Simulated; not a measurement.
Single-point calculation, with input and output: Al₂₇N₂₆Cl (part 1 of 2)

- system: Al₂₇N₂₆Cl (defect cell, 54 atoms in the cell)
- method: DFT PBE, scalar-relativistic, plane waves, PAW, spin-polarised

The structure derives from a Materials Project entry.

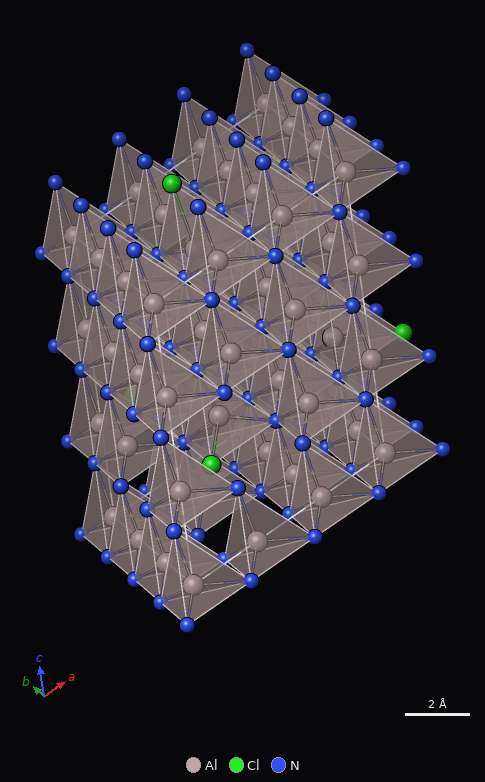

The structure (polyhedral view of the cell of the calculation, seen slightly off an axis; polyhedra are completed across the faces of the cell).

**The input**
```yaml
crystal:
  lattice:
    - [0.0, 6.551981, 6.551981]
    - [6.551981, 0.0, 6.551981]
    - [6.551981, 6.551981, 0.0]
  atoms:
    - { symbol: Al, position: [-0.0001662865, 8.91054e-05, 8.18202e-05] }
    - { symbol: Al, position: [-0.0010095844, -0.0007921575, 0.3331686472] }
    - { symbol: Al, position: [-0.0010505434, -0.0006788844, 0.6686550081] }
    - { symbol: Al, position: [-0.0010028893, 0.3332142799, -0.0008593081] }
    - { symbol: Al, position: [-0.0546626934, 0.3515851009, 0.3515508473], spin: 0.2 }
    - { symbol: Al, position: [-0.0010703926, 0.3333177437, 0.6686827204] }
    - { symbol: Al, position: [-0.0009775023, 0.6687167453, -0.0007400097] }
    - { symbol: Al, position: [-0.0009797468, 0.6687057721, 0.3331871731] }
    - { symbol: Al, position: [-0.001656996, 0.6673710598, 0.6672876645] }
    - { symbol: Al, position: [0.3330418042, -0.0008016058, -0.0008401084] }
    - { symbol: Al, position: [0.3511304998, -0.0539399532, 0.351422932], spin: 0.2 }
    - { symbol: Al, position: [0.3329120609, -0.0006599163, 0.6686877677] }
    - { symbol: Al, position: [0.3514946196, 0.3517337823, -0.0548973642], spin: 0.2 }
    - { symbol: Al, position: [0.3515615709, 0.3517821339, 0.3517168728], spin: 0.2 }
    - { symbol: Al, position: [0.334749823, 0.3350669485, 0.6651065532] }
    - { symbol: Al, position: [0.3329397276, 0.6687609274, -0.000774822] }
    - { symbol: Al, position: [0.3346366128, 0.6650999639, 0.3349173087] }
    - { symbol: Al, position: [0.3345806296, 0.665257894, 0.6655407121] }
    - { symbol: Al, position: [0.6684569598, -0.0007288311, -0.0007947615] }
    - { symbol: Al, position: [0.6684141525, -0.0007526527, 0.3331814803] }
    - { symbol: Al, position: [0.6670575022, -0.0013198967, 0.6671547236] }
    - { symbol: Al, position: [0.6684917516, 0.3332453417, -0.0008546496] }
    - { symbol: Al, position: [0.6649202864, 0.334970615, 0.3348508054] }
    - { symbol: Al, position: [0.6649398908, 0.3350107384, 0.66528873] }
    - { symbol: Al, position: [0.6670280062, 0.6673128284, -0.0013919554] }
    - { symbol: Al, position: [0.6652147363, 0.6653460693, 0.3348193798] }
    - { symbol: Al, position: [0.6669714372, 0.6673953412, 0.6671994642] }
    - { symbol: Cl, position: [0.2499605669, 0.2504528895, 0.2498291488], spin: 0.2 }
    - { symbol: "N", position: [0.248090623, 0.2484458595, 0.5878587194] }
    - { symbol: "N", position: [0.2481572591, 0.2483673215, 0.9156587484] }
    - { symbol: "N", position: [0.2481090607, 0.5879061886, 0.2483364858] }
    - { symbol: "N", position: [0.2465132159, 0.584814249, 0.5844771278] }
    - { symbol: "N", position: [0.248139779, 0.587831852, 0.9158321917] }
    - { symbol: "N", position: [0.2482841223, 0.9156051121, 0.2484326131] }
    - { symbol: "N", position: [0.2482508234, 0.9156759745, 0.5877210644] }
    - { symbol: "N", position: [0.2501078456, 0.9167505311, 0.9166183812] }
    - { symbol: "N", position: [0.5876814748, 0.2483859846, 0.2482671326] }
    - { symbol: "N", position: [0.5844337838, 0.2468021661, 0.5844650402] }
    - { symbol: "N", position: [0.5876312302, 0.2484192429, 0.9156909724] }
    - { symbol: "N", position: [0.5842532407, 0.5847280697, 0.2468288924] }
    - { symbol: "N", position: [0.5842493217, 0.5846915837, 0.5844039207] }
    - { symbol: "N", position: [0.5827670445, 0.5830473467, 0.9171648692] }
    - { symbol: "N", position: [0.587440186, 0.9156540223, 0.2484910648] }
    - { symbol: "N", position: [0.5827347799, 0.9172987199, 0.582934907] }
    - { symbol: "N", position: [0.5827874555, 0.9172299242, 0.917094316] }
    - { symbol: "N", position: [0.9154512696, 0.2484343408, 0.2483981467] }
    - { symbol: "N", position: [0.9154245968, 0.2485152216, 0.5877879341] }
    - { symbol: "N", position: [0.9164527012, 0.2503681756, 0.9166238713] }
    - { symbol: "N", position: [0.9154387041, 0.5878165613, 0.2484853015] }
    - { symbol: "N", position: [0.9169237791, 0.5830868629, 0.5830363817] }
    - { symbol: "N", position: [0.9169536901, 0.5829936722, 0.9172358361] }
    - { symbol: "N", position: [0.9163905835, 0.9167202477, 0.2503298439] }
    - { symbol: "N", position: [0.9169752344, 0.9172779716, 0.5829356652] }
    - { symbol: "N", position: [0.9164696915, 0.916700596, 0.9165853335] }
magnetization:
  spin_polarized: true
basis:
  ecutwfc: 420
  fft_grid_basis: typed
kpoints:
  mp_grid: { grid: [2, 2, 2] }
hamiltonian:
  xc: pbe
  pseudopotentials: { kind: paw }
scf:
  occupations: { method: gaussian, width: 0.05 }
output:
  forces: true
  stress: false
  eigenvalues: true
  bader: true
  write_density: true
  volumetric_format: npy
  populations: true
```

Launched with:
```bash
dft run input.yaml --threads 4 --pin off --max-ram 10240MiB --backend cpu --events-out ev --progress --plain --runs-dir out
```

**The program's output**
```
Engine: dft, aarch64-unknown-linux-gnu
Pseudopotentials: kind: paw
Pseudopotential: Al, paw, valence charge 3, recommended cutoff 420 eV (normal), Al.paw
Pseudopotential: Cl, paw, valence charge 7, recommended cutoff 420 eV (normal), Cl.paw
Pseudopotential: N, paw, valence charge 5, recommended cutoff 420 eV (normal), N.paw
Functional definition: PBE
  parameter kappa = 0.804
  parameter beta = 0.06672455060314922
  exchange = pbe_x(kappa = kappa, mu = beta*pi^2/3)
  correlation = pbe_c(beta = beta)
Crystal: 54 atoms, lattice volume = 562.533 Å³
Basis set: ecut = 420 eV, 10969 PW (Γ), exchange–correlation on 128×128×128 points (8 copies of the dense FFT grid, shifted against one another)
Bands: 164, of which v1, the nominal top of the filled ones, is band 109 counted from 1 (108 counted from 0)
Symmetry: 1 space group operations
Space group: P1 (ITA 1), of the structure as read, at distance tolerance 8.3e-5 Å
Magnetic group: BNS 1.1 (UNI 1), of the structure as read, at distance tolerance 8.3e-5 Å
k-points: 8
Non-local potential: Al, projectors of the file, l = 0: 2, l = 1: 2, l = 2: 1
Non-local potential: Cl, projectors of the file, l = 0: 2, l = 1: 2, l = 2: 2
Non-local potential: N, projectors of the file, l = 0: 2, l = 1: 2, l = 2: 1
PAW form: soft (Blöchl's): semilocal exchange-correlation on the pseudo side does not see the compensation charge
PAW one-centre angular grid: Al, 110 points (default); XC on 64 Gauss nodes
PAW one-centre angular grid: Cl, 110 points (default); XC on 64 Gauss nodes
PAW one-centre angular grid: N, 110 points (default); XC on 64 Gauss nodes
Initial density: superposition of atomic densities (chi_scale 0.1, normalization cell, long waves kept (reshape's long-wave potential 0.13 eV rms))
Starting moments: Σ|m| = 1 μB on 5 of 54 sites
Initial wavefunctions: pseudopotential atomic-orbital guess
Functional: x = pbe(κ = 0.804, μ = 0.2195149727645171), c = pbe(β = 0.06672455060314922)
SCF iter   1: F=—  HF=-25685.375694 eV  |F-HF|=—  |Δ(HF+E_count)|=         —  Δρ=7.07e-2 (↑7.07e-2 ↓7.06e-2)  dr2=1.44e2  dr2_m=2.37e-2  M=0.000 μB ∫|m|=0.137 μB  β_m=0.30  ethr=3.10e-3  ⟨swp⟩=5.4  Hψ=10241  notcnv=0  defer=472
preconditioner: auto → Resta (q_TF=auto, 2.330 Å⁻¹)  ε∞=3.6  [insulator: Δε(μ)=0.228 eV  Ē_g=14.412 eV  σ=0.050 eV  W_gap=1.00  n_scr=112 (ndim 8)  ℏωp=23.1 eV  f_vac=0.000  D(μ)=0.05/eV (n_scr^D=0)  ε∞_Penn≈3.6]
spin=Collinear: Resta preconditioning applied to the charge; magnetization (m = ρ↑ − ρ↓) channel mixes plain (no charge-response kernel on spin).
SCF iter   2: F=—  HF=-25652.298949 eV  |F-HF|=—  |Δ(HF+E_count)|=    3.31e1  Δρ=3.29e-2 (↑3.29e-2 ↓3.27e-2)  dr2=3.40e1  dr2_m=1.19e-2  M=0.000 μB ∫|m|=0.122 μB  β_m=0.30  ethr=3.10e-3  ⟨swp⟩=3.0  Hψ=4986  notcnv=0  defer=768
SCF iter   3: F=—  HF=-25643.312273 eV  |F-HF|=—  |Δ(HF+E_count)|=    8.99e0  Δρ=1.71e-2 (↑1.70e-2 ↓1.71e-2)  dr2=3.77e0  dr2_m=5.98e-3  M=0.000 μB ∫|m|=0.102 μB  β_m=0.30  ethr=3.10e-3  ⟨swp⟩=3.2  Hψ=4845  notcnv=0  defer=782
SCF iter   4: F=—  HF=-25642.544829 eV  |F-HF|=—  |Δ(HF+E_count)|=   7.67e-1  Δρ=3.16e-3 (↑2.94e-3 ↓3.16e-3)  dr2=1.45e-1  dr2_m=2.92e-3  M=0.000 μB ∫|m|=0.086 μB  β_m=0.30  ethr=1.73e-3  ⟨swp⟩=3.0  Hψ=2972  notcnv=0  defer=782
SCF iter   5: F=—  HF=-25642.569614 eV  |F-HF|=—  |Δ(HF+E_count)|=   2.48e-2  Δρ=1.64e-3 (↑1.41e-3 ↓1.64e-3)  dr2=3.91e-2  dr2_m=1.50e-3  M=0.000 μB ∫|m|=0.068 μB  β_m=0.30  ethr=6.66e-5  ⟨swp⟩=4.0  Hψ=3286  notcnv=0  defer=751
SCF iter   6: F=—  HF=-25642.572543 eV  |F-HF|=—  |Δ(HF+E_count)|=   2.93e-3  Δρ=5.53e-4 (↑5.53e-4 ↓5.19e-4)  dr2=2.75e-3  dr2_m=7.93e-4  M=0.000 μB ∫|m|=0.052 μB  β_m=0.30  ethr=1.79e-5  ⟨swp⟩=2.2  Hψ=3689  notcnv=0  defer=751
Mixer restart at iter 6: flushing history
spin-set hold released at iteration 6 (site moments contracting): the magnetisation degrees of freedom join the quasi-Newton model from the next iteration; the mixer history was flushed
SCF iter   7: F=—  HF=-25642.573497 eV  |F-HF|=—  |Δ(HF+E_count)|=   9.55e-4  Δρ=3.98e-4 (↑3.98e-4 ↓3.86e-4)  dr2=1.35e-3  dr2_m=4.21e-4  M=0.000 μB ∫|m|=0.040 μB  β_m=0.65  ethr=1.26e-6  ⟨swp⟩=2.0  Hψ=2613  notcnv=0  defer=751
SCF iter   8: F=—  HF=-25642.575012 eV  |F-HF|=—  |Δ(HF+E_count)|=   1.51e-3  Δρ=8.86e-5 (↑5.60e-5 ↓8.86e-5)  dr2=7.95e-5  dr2_m=9.29e-6  M=0.000 μB ∫|m|=0.009 μB  β_m=0.72  ethr=6.19e-7  ⟨swp⟩=2.1  Hψ=3617  notcnv=0  defer=751
SCF iter   9: F=—  HF=-25642.576879 eV  |F-HF|=—  |Δ(HF+E_count)|=   1.87e-3  Δρ=3.75e-5 (↑3.75e-5 ↓2.09e-5)  dr2=1.65e-5  dr2_m=1.45e-6  M=0.000 μB ∫|m|=0.003 μB  β_m=0.71  ethr=3.65e-8  ⟨swp⟩=2.0  Hψ=4372  notcnv=0  defer=752
SCF iter  10: F=—  HF=-25642.576880 eV  |F-HF|=—  |Δ(HF+E_count)|=   1.35e-6  Δρ=8.54e-6 (↑7.63e-6 ↓8.54e-6)  dr2=5.91e-7  dr2_m=2.03e-7  M=0.000 μB ∫|m|=0.001 μB  β_m=0.83  ethr=7.59e-9  ⟨swp⟩=2.0  Hψ=3391  notcnv=0  defer=752
SCF iter  11: F=—  HF=-25642.576880 eV  |F-HF|=—  |Δ(HF+E_count)|=   2.31e-7  Δρ=3.37e-6 (↑3.37e-6 ↓3.23e-6)  dr2=2.19e-7  dr2_m=2.61e-9  M=-0.000 μB ∫|m|=0.000 μB  β_m=0.71  ethr=4.59e-11  ⟨swp⟩=19.4  Hψ=19329  notcnv=0
SCF iter  12: F=—  HF=-25642.576880 eV  |F-HF|=—  |Δ(HF+E_count)|=   5.24e-8  Δρ=5.20e-7 (↑5.03e-7 ↓5.20e-7)  dr2=4.02e-9  dr2_m=4.96e-10  M=-0.000 μB ∫|m|=0.000 μB  β_m=0.72  ethr=4.59e-11  ⟨swp⟩=3.2  Hψ=6355  notcnv=0
SCF iter  13: F=-25642.576880 eV  HF=-25642.576880 eV  |F-HF|=1.75e-10  |Δ(HF+E_count)|=   1.52e-9  Δρ=2.20e-7 (↑2.00e-7 ↓2.20e-7)  dr2=5.55e-10  dr2_m=9.68e-11  M=-0.000 μB ∫|m|=0.000 μB  ethr=1.85e-12  ⟨swp⟩=2.0  Hψ=4432  notcnv=0
SCF 1 converged in 13 iterations: F = -25642.576880 eV  dr2 = 5.55e-10
  greatest PAW one-centre occupation: 0.913 electrons in one spin orbital (limit 2), on the Cl atom at site 27 (counted from 0), in its partial waves of l = 0
```

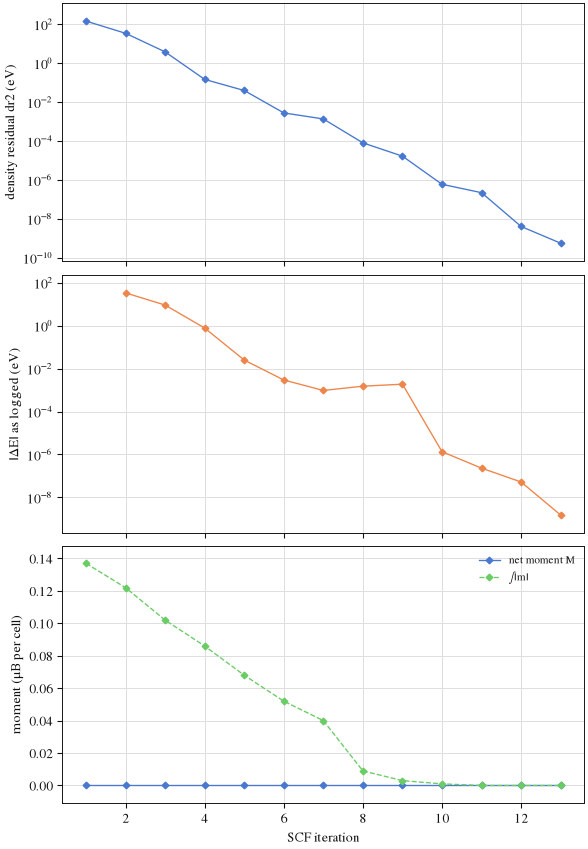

Convergence of the self-consistent field: density residual dr2, size of the energy change and magnetic moment against the SCF iteration. The residual falls at every step. The net moment stays at 0.0 μB per cell, and ∫|m| falls to zero.

```
WARN: the starting moments were not kept: the SCF closed with an absolute magnetisation of 3.6e-4 μB, where they sum to 1 μB in size (5 sites). That is at most 0.1 of that sum. Measured as dr2_m measures the in/out step, that magnetisation stands 5.0e-9 eV from none, at or under the dr2_threshold of 1.0e-7 eV: it is no larger than a step whose dr2_m would equal this threshold. The system may hold no moment; this SCF shows only that its start led to no more than that. To try another start: raise the starting moments (crystal.atoms[].spin, magnetization.per_species, magnetization.initial_magnetization, or on a non-collinear deck that types none of these the spinor_matrix: blocks that start its atoms; where the total moment is fixed, keep their sum and leave initial_magnetization as it is; typed ones take the place of any that the run laid by itself, positive ones on a crystal's lanthanoids without a Hubbard term where scf.initial_density.shell_occupations: [] is typed) or, if the notice of its spin-set hold's release reads "site moments contracting" or "site moments show no strong build", lengthen the hold (scf.mixing.spin_hold: { on: { confirm: 4 } }). Each may lead to a state that holds a moment. A second SCF, from the converged charge density, with the starting moments and any scf.initial_density.shell_occupations laid on it anew, would have followed, and was not run: the deck does not ask for one (magnetization.retry_lost_moments is false, the default). To let it run, set magnetization.retry_lost_moments: true and run the deck again, where that key's refused combinations let it; where memory then withholds it, that run's warning says so.
SCF converged after 13 iterations
Magnetization: -0.0000 μB (109.0000 up, 109.0000 down)
Absolute magnetization: 0.0004 μB (∫|ρ↑−ρ↓|, with the PAW one-centre terms)
Spin contamination: 0.0000 ħ² per cell (⟨S²⟩ above its minimum at these occupations)
Per-site moments (μB) at R_I (Å): [(-6.173411451330683e-8, 0.7809740718772398), (7.420267116350195e-7, 0.7737285065467138), (7.583943180520569e-7, 0.7737412763822085), (2.2133189777570842e-7, 0.7736695478171628), (1.830450728901731e-6, 0.7546234647561308), (-2.4798183189698285e-7, 0.7737754186278454), (2.386796748492359e-7, 0.7739081239126928), (-2.483668923291658e-7, 0.7740038681240254), (-2.4581547251191815e-8, 0.774489817355155), (3.8308918306873527e-7, 0.773719786329428), (3.020523903169719e-6, 0.7545576792076938), (-8.107683187142122e-8, 0.7737420715451779), (-1.0131104162095854e-6, 0.7547622821505395), (-4.862329964950625e-6, 0.754831435853031), (-5.963340031020889e-7, 0.7793921153332107), (-6.232604230415758e-7, 0.7739261875919317), (-1.695805570512814e-7, 0.778999478755076), (3.4905588088720355e-7, 0.779040673836425), (4.068341289689071e-7, 0.7739983245416842), (-7.466370392941887e-8, 0.7738851444247274), (-2.2928008402940766e-9, 0.7743394400581314), (-6.169974067462951e-7, 0.7738369127193061), (-2.662748826213641e-7, 0.7791699052970135), (2.4102395890754867e-7, 0.7789375061151291), (-5.291851445731249e-8, 0.774647834143652), (7.096728431544734e-7, 0.7790203794942675), (-7.842545637516875e-8, 0.7746494424652121), (-1.7831899100854512e-9, 0.9499497145126784), (-1.731972266811376e-6, 0.7548601045033883), (-1.3508018564132134e-6, 0.7548010916221864), (-7.3703554735633e-7, 0.7548327810797743), (-1.3449179150397404e-6, 0.774489817355155), (3.4718119029158065e-7, 0.7547622821505395), (-6.437403860083054e-7, 0.7545576792076938), (4.714623842765206e-8, 0.7546287802801697), (1.0592306048967117e-6, 0.773719786329428), (-1.0882274129485654e-6, 0.754831435853031), (-2.3506197496415465e-6, 0.7743394400581314), (1.512632705144772e-8, 0.7547877036289018), (1.0059016519960078e-6, 0.774647834143652), (4.168566222820673e-6, 0.7746494424652121), (5.352774645168416e-7, 0.7796245875056109), (6.042998210391686e-7, 0.7546512493237761), (3.677026494086486e-7, 0.7794720334641172), (1.8793229903411112e-7, 0.7794489153830808), (-6.83057575565494e-7, 0.7546234647561308), (3.947040789828022e-8, 0.7547609513189437), (1.4660533761775126e-6, 0.7736695478171628), (9.271206729786414e-7, 0.7547524883425171), (4.288800453763533e-7, 0.7795196639963711), (2.6448083331170553e-7, 0.7795580617294526), (1.66505869400145e-7, 0.7737285065467138), (1.6130714132534652e-8, 0.7794213710416845), (-9.987400430899352e-7, 0.7737412763822085)]
Free energy (F): -25642.576880 eV
Harris-Foulkes:  -25642.576880 eV  (|F-HF|=1.75e-10)
Internal energy: -25642.576863 eV  (E = F + TS)
E sigma→0 (E₀):  -25642.576871 eV
Entropy (-TS):   -0.000017 eV (-0.000 meV/atom)
Fermi energy:    11.225489 eV
--- Per-component energies (eV) ---
  E_band       = 441.546754
  E_kinetic    = 4357.820055
  E_local      = -5939.108970  (includes V_loc(G=0)·N_el)
  E_nonlocal   = 1487.603072
  E_hartree    = 2056.546339
  E_xc         = -2803.059805
  E_vxc        = -2969.177082  (∫ρ·V_xc dr)
  E_paw        = -16604.329283  (= ΣΔE_a)
  E_vpaw       = -608.685069  (= ΣTr[D̂ρ^β])
  E_aug_tail   = 0.002625  (compensation charges beyond the density's cutoff)
  E_ewald      = -8198.050895
  E_smearing   = -0.000017  (= −TS)
  E_closure    = 0.000000  (closes the sum)
  Σ components = -25642.576880   (vs F -25642.576880, Δ=0.00e0)
```

Time and hardware: the run behind this (54 atoms in its input) took 6.9 min (wall time) on 4 threads of Arm Neoverse N1, with a peak memory of 2.7 GiB. The host was shared, and the program was a development build.
